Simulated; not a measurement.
# Cu: a changed input and its effect

System: Cu (4 atoms in the cell).
Method of run 1: DFT r2SCAN, scalar-relativistic, plane waves, PAW, no spin polarisation.

The structure derives from a Materials Project entry. Text and figures count atoms from 1; the logs count them from 0 in places.

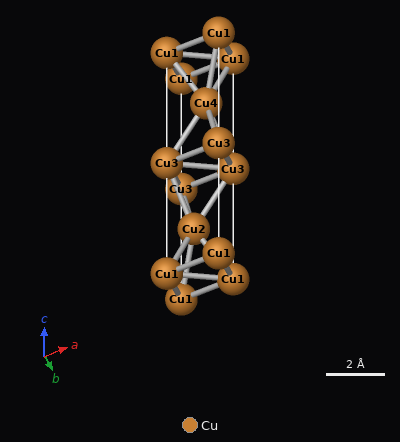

Figure 1. The input geometry (ball-and-stick view of the cell of the calculation, seen at an oblique angle; atoms are numbered from 1 in the order of the input). Near neighbours in the crystal (not all of them lie inside the picture): Cu has 12 Cu at 2.34 to 2.53 Å.

### Input file, run 1
```yaml
crystal:
  lattice:
    - [2.5293395074, 0.0, 0.0]
    - [-1.2646697537, 1.9714250414, 0.0]
    - [0.0, 0.0, 8.263939854]
  atoms:
    - { symbol: Cu, position: [0.0, 0.0, 0.0] }
    - { symbol: Cu, position: [0.3333333333, 0.6666666667, 0.25] }
    - { symbol: Cu, position: [0.0, 0.0, 0.5] }
    - { symbol: Cu, position: [0.6666666667, 0.3333333333, 0.75] }
basis:
  ecutwfc: 500
kpoints:
  mp_grid: { grid: [24, 24, 6] }
hamiltonian:
  xc: r2scan
scf:
  occupations: { method: gaussian, width: 0.15 }
output:
  forces: true
  stress: true
  eigenvalues: true
```

Launched with:
```bash
dft run input.yaml --threads 1 --pin off --max-ram 2560MiB --backend cpu --events-out ev --progress --plain --runs-dir out
```

Hardware: 1 thread of AMD EPYC (Zen 5), 32 GiB of memory available, shared host.

### Output, shortened to warnings, some set-up lines, iterations and results (run 1)
```
Basis set: ecut = 500 eV, 1061 PW (Γ), exchange–correlation on 80×72×256 points (64 copies of the dense FFT grid, shifted against one another)
Symmetry: 8 space group operations
k-points: 628 of 3456
Initial density: superposition of atomic densities (neutral atoms: chi_scale 0, normalization atom), corrected by the library's trained network
[...]
SCF iter   1: F=—  HF=-26524.508436 eV  |F-HF|=—  |Δ(HF+E_count)|=         —  Δρ=3.93e-2  dr2=3.39e-1  dr2_τ=2.44e-3  ethr=1.77e-3  ⟨swp⟩=4.9  Hψ=91380  notcnv=0  defer=308
SCF iter   2: F=—  HF=-26524.471844 eV  |F-HF|=—  |Δ(HF+E_count)|=   3.66e-2  Δρ=7.59e-3  dr2=6.48e-3  dr2_τ=4.39e-3  ethr=4.46e-4  ⟨swp⟩=2.0  Hψ=50225  notcnv=0  defer=1654
SCF iter   3: F=—  HF=-26524.456550 eV  |F-HF|=—  |Δ(HF+E_count)|=   1.53e-2  Δρ=9.94e-3  dr2=2.61e-2  dr2_τ=1.51e-4  ethr=8.52e-6  ⟨swp⟩=2.1  Hψ=54592  notcnv=0  defer=1654
SCF iter   4: F=—  HF=-26524.450275 eV  |F-HF|=—  |Δ(HF+E_count)|=   6.28e-3  Δρ=2.42e-3  dr2=1.83e-3  dr2_τ=8.52e-5  ethr=8.52e-6  ⟨swp⟩=2.1  Hψ=41359  notcnv=0  defer=1654
SCF iter   5: F=—  HF=-26524.450787 eV  |F-HF|=—  |Δ(HF+E_count)|=   5.12e-4  Δρ=2.85e-3  dr2=2.14e-3  dr2_τ=1.52e-5  ethr=2.41e-6  ⟨swp⟩=2.0  Hψ=41528  notcnv=0  defer=1654
SCF iter   6: F=—  HF=-26524.450434 eV  |F-HF|=—  |Δ(HF+E_count)|=   3.53e-4  Δρ=5.82e-4  dr2=1.00e-4  dr2_τ=1.04e-6  ethr=2.41e-6  ⟨swp⟩=2.0  Hψ=39376  notcnv=0  defer=1654
SCF iter   7: F=—  HF=-26524.450419 eV  |F-HF|=—  |Δ(HF+E_count)|=   1.56e-5  Δρ=1.07e-4  dr2=3.93e-6  dr2_τ=3.87e-8  ethr=1.32e-7  ⟨swp⟩=2.0  Hψ=38143  notcnv=0  defer=1654
SCF iter   8: F=—  HF=-26524.450422 eV  |F-HF|=—  |Δ(HF+E_count)|=   3.48e-6  Δρ=1.77e-5  dr2=9.88e-8  dr2_τ=3.07e-9  ethr=1.32e-10  ⟨swp⟩=7.4  Hψ=146363  notcnv=0
SCF iter   9: F=-26524.450422 eV  HF=-26524.450422 eV  |F-HF|=4.67e-9  |Δ(HF+E_count)|=   1.02e-7  Δρ=7.79e-6  dr2=1.54e-8  dr2_τ=1.78e-10  ethr=1.30e-10  ⟨swp⟩=2.4  Hψ=96614 …
SCF 1 converged in 9 iterations: F = -26524.450422 eV  dr2 = 1.54e-8
SCF converged after 9 iterations
Free energy (F): -26524.450422 eV
Harris-Foulkes:  -26524.450422 eV  (|F-HF|=4.67e-9)
Internal energy: -26524.437653 eV  (E = F + TS)
E sigma→0 (E₀):  -26524.444038 eV
Entropy (-TS):   -0.012769 eV (-3.192 meV/atom)
Fermi energy:    19.748852 eV
--- Per-component energies (eV) ---
  E_band       = -1338.631241
  E_kinetic    = 1206.764602
  E_local      = -15253.682654  (includes V_loc(G=0)·N_el)
  E_nonlocal   = 1579.071478
  E_hartree    = 6777.704000
  E_xc         = -339.968745
  E_vxc        = -506.038726  (∫ρ·V_xc dr)
  E_paw        = -6708.506492  (= ΣΔE_a)
  E_vpaw       = -1956.712642  (= ΣTr[D̂ρ^β])
  E_aug_tail   = 0.000576  (compensation charges beyond the density's cutoff)
  E_vtau       = 36.545811  (kinetic-family band-sum trace: ∫τ·v_τ [+ j·A + Jᵃ·Aᵃ] dr)
  E_ewald      = -13784.615986
  E_core_change = -1.204432  (= ΣΔE_core)
  E_smearing   = -0.012769  (= −TS)
  E_closure    = -0.000000  (closes the sum)
  Σ components = -26524.450422   (vs F -26524.450422, Δ=0.00e0)
--- Forces (eV/Å), atoms counted from 1 ---
  atom   1  Cu     0.00000000    -0.00000000     0.00000000
  atom   2  Cu     0.00000000     0.22200141     0.00000000
  atom   3  Cu     0.00000000    -0.00000000     0.00000000
  atom   4  Cu     0.00000000    -0.22200141     0.00000000
  max |Σ_I F_I| component: 0.00e0 eV/Å
--- Stress (GPa, compression-positive) ---
       20.512157       0.000000       0.000000
        0.000000      39.045962       0.000000
        0.000000       0.000000      13.354694
  P = ⅓ Tr σ = 24.3043 GPa (243.043 kbar)
```

The input of run 2 differs as follows (lines with − go, lines with + come):
```diff
-    - [-1.2646697537, 1.9714250414, 0.0]
+    - [-1.2646697537, 2.0809486548, 0.0]
+  convergence: { dr2_threshold: 0.0001 }
```

How does run 2 compare with run 1?

With the same functional and potentials, run 2 lies 95.8 meV per atom lower. The pressure goes from 24.30 to 9.87 GPa. The largest force goes from 0.222 to 0.108 eV/Å. The volume per atom goes from 10.30 to 10.87 Å³. The SCF takes 7 iterations against 9. The plane waves at Γ go from 1061 to 1113.

### Output, shortened to warnings, some set-up lines, iterations and results (run 2)
```
Warning: scf.convergence.dr2_threshold = 1e-4 eV is looser than this run's default, which is 1e-7 eV or tighter. The error in the forces grows as the threshold's square root, so leave the key out unless less accurate forces are enough
Warning: output.stress: scf.convergence.dr2_threshold = 1e-4 eV is looser than the 4e-10 eV advised for a printed stress (1e-10 eV for each atom of the cell: 4). What an SCF threshold leaves in a stress goes as its square root, and in the free energy as the threshold itself, and one threshold admits the most on a small cell: of the crystals measured, under no hybrid functional and no lock of the …
Basis set: ecut = 500 eV, 1113 PW (Γ), exchange–correlation on 80×72×256 points (64 copies of the dense FFT grid, shifted against one another)
Symmetry: 8 space group operations
k-points: 628 of 3456
Initial density: superposition of atomic densities (neutral atoms: chi_scale 0, normalization atom), corrected by the library's trained network
[...]
SCF iter   1: F=—  HF=-26524.899801 eV  |F-HF|=—  |Δ(HF+E_count)|=         —  Δρ=3.98e-2  dr2=3.71e-1  dr2_τ=2.50e-3  ethr=1.77e-3  ⟨swp⟩=4.9  Hψ=91341  notcnv=0  defer=205
SCF iter   2: F=—  HF=-26524.858378 eV  |F-HF|=—  |Δ(HF+E_count)|=   4.14e-2  Δρ=9.10e-3  dr2=1.12e-2  dr2_τ=4.54e-3  ethr=4.89e-4  ⟨swp⟩=2.0  Hψ=50269  notcnv=0  defer=1643
SCF iter   3: F=—  HF=-26524.839874 eV  |F-HF|=—  |Δ(HF+E_count)|=   1.85e-2  Δρ=9.64e-3  dr2=2.65e-2  dr2_τ=1.65e-4  ethr=1.48e-5  ⟨swp⟩=2.0  Hψ=54486  notcnv=0  defer=1643
SCF iter   4: F=—  HF=-26524.833362 eV  |F-HF|=—  |Δ(HF+E_count)|=   6.51e-3  Δρ=2.10e-3  dr2=1.47e-3  dr2_τ=6.73e-5  ethr=1.48e-5  ⟨swp⟩=2.2  Hψ=40932  notcnv=0  defer=1641
SCF iter   5: F=—  HF=-26524.834074 eV  |F-HF|=—  |Δ(HF+E_count)|=   7.11e-4  Δρ=2.93e-3  dr2=2.41e-3  dr2_τ=1.62e-5  ethr=1.94e-6  ⟨swp⟩=2.1  Hψ=43787  notcnv=0  defer=1641  …
SCF iter   6: F=—  HF=-26524.833721 eV  |F-HF|=—  |Δ(HF+E_count)|=   3.53e-4  Δρ=5.58e-4  dr2=1.07e-4  dr2_τ=1.91e-6  ethr=1.94e-6  ⟨swp⟩=2.0  Hψ=40472  notcnv=0  defer=1641
SCF iter   7: F=-26524.833715 eV  HF=-26524.833715 eV  |F-HF|=5.71e-7  |Δ(HF+E_count)|=   6.39e-6  Δρ=1.07e-4  dr2=4.49e-6  dr2_τ=4.33e-8  ethr=1.32e-7  ⟨swp⟩=7.0  Hψ=131313  …
SCF 1 converged in 7 iterations: F = -26524.833715 eV  dr2 = 4.49e-6
SCF converged after 7 iterations
Free energy (F): -26524.833715 eV
Harris-Foulkes:  -26524.833715 eV  (|F-HF|=5.71e-7)
Internal energy: -26524.820410 eV  (E = F + TS)
E sigma→0 (E₀):  -26524.827063 eV
Entropy (-TS):   -0.013305 eV (-3.326 meV/atom)
Fermi energy:    18.425201 eV
--- Per-component energies (eV) ---
  E_band       = -1423.430673
  E_kinetic    = 1203.041873
  E_local      = -15637.523497  (includes V_loc(G=0)·N_el)
  E_nonlocal   = 1579.789375
  E_hartree    = 6928.909116
  E_xc         = -337.741660
  E_vxc        = -502.593723  (∫ρ·V_xc dr)
  E_paw        = -6710.184402  (= ΣΔE_a)
  E_vpaw       = -1959.950413  (= ΣTr[D̂ρ^β])
  E_aug_tail   = 0.000618  (compensation charges beyond the density's cutoff)
  E_vtau       = 36.235555  (kinetic-family band-sum trace: ∫τ·v_τ [+ j·A + Jᵃ·Aᵃ] dr)
  E_ewald      = -13549.907402
  E_core_change = -1.204432  (= ΣΔE_core)
  E_smearing   = -0.013305  (= −TS)
  E_closure    = -0.000000  (closes the sum)
  Σ components = -26524.833715   (vs F -26524.833715, Δ=0.00e0)
--- Forces (eV/Å), atoms counted from 1 ---
  atom   1  Cu     0.00000000    -0.00000000     0.00000000
  atom   2  Cu     0.00000000     0.10841265    -0.00000000
  atom   3  Cu     0.00000000    -0.00000000    -0.00000000
  atom   4  Cu    -0.00000000    -0.10841265     0.00000000
  max |Σ_I F_I| component: 1.73e-18 eV/Å
--- Stress (GPa, compression-positive) ---
        7.612992      -0.000000      -0.000000
       -0.000000      16.074802      -0.000000
       -0.000000      -0.000000       5.911228
  P = ⅓ Tr σ = 9.8663 GPa (98.663 kbar)
```

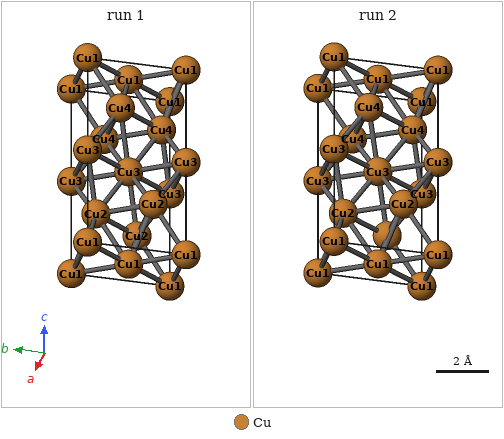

Figure 2. The two input geometries at one scale (ball-and-stick view of the cell 2 times as large as that of the calculation, set on its symmetry axes, seen at an oblique angle). No atom moves by more than 0.005 Å relative to the cell. The volume changes by +5.6 %, with a stays at 2.529 Å, b 3.943 → 4.162 Å (+5.6 %), c stays at 8.264 Å. Among the contacts that change: Cu1–Cu1 2.342 → 2.435 Å, Cu1–Cu2 2.449 → 2.489 Å.

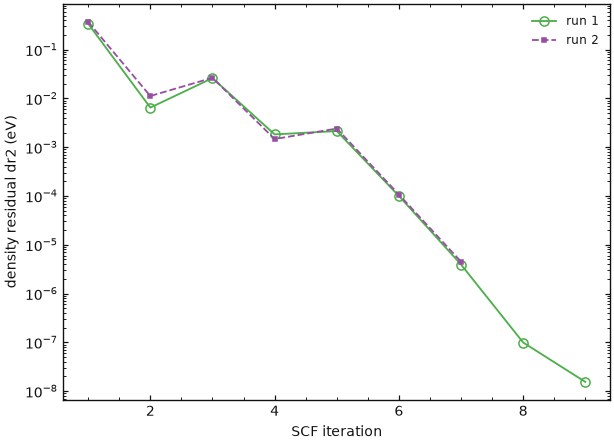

Figure 3. Convergence of the two runs: density residual dr2 against the SCF iteration. Run 1 takes 9 iterations in all, and run 2 takes 7.

### The two runs side by side

```csv
quantity,run 1,run 2
outcome,converged,converged
free energy per atom (eV),−6631.1126,−6631.2084
"energy per atom, smearing taken to zero (eV)",−6631.1110,−6631.2068
gap on the mesh (eV),0.00,0.00
pressure (GPa),24.30,9.87
volume per atom (Å³),10.30,10.87
largest force (eV/Å),0.222,0.108
SCF iterations,9,7
irreducible k-points,628,628
plane waves at Γ,1061,1113
wall time (shared host),60 s,56 s
```

For run 2: These settings are looser than, or depart from, a standard set-up, so the numbers are not reference values for this system. Warnings: the SCF threshold is loose for the printed forces; the SCF threshold is looser than advised for the printed stress.
